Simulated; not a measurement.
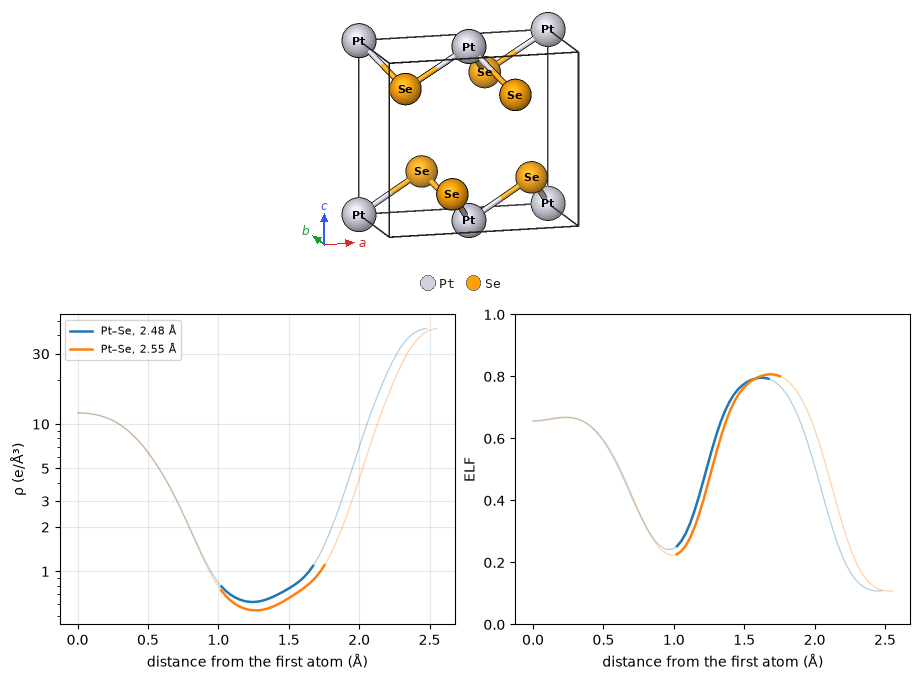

Figure 1: PtSe2. Valence charge density (pseudo) and ELF along straight lines between neighbouring atoms. Thin, pale parts lie inside the atomic spheres. The structure is drawn too.

Space group C2; started from the PtSe2 prototype; changed on purpose from its base cell (atom 1 (Pt) moved 0.05 A along x); not relaxed (largest force 0.8 eV/Å).

These are results of DFT r2SCAN, scalar-relativistic, plane waves, PAW, not measurements.

The density is the valence pseudo-density of a PAW calculation; it isn't the true density close to the nuclei.

Q: What can be read from the curves?

A: Pt–Se (2.48 Å): ρ at the midpoint is about 0.62 e/Å³; the ELF is about 0.50 at the midpoint.
Pt–Se (2.55 Å): ρ at the midpoint is about 0.54 e/Å³; the ELF is about 0.50 at the midpoint.

The r2SCAN single point behind this (3 atoms in its input) needed 11 s of wall time on 4 threads of Arm Neoverse V1, with a peak memory of 0.58 GiB. The host was shared with other jobs. The program was a development build.
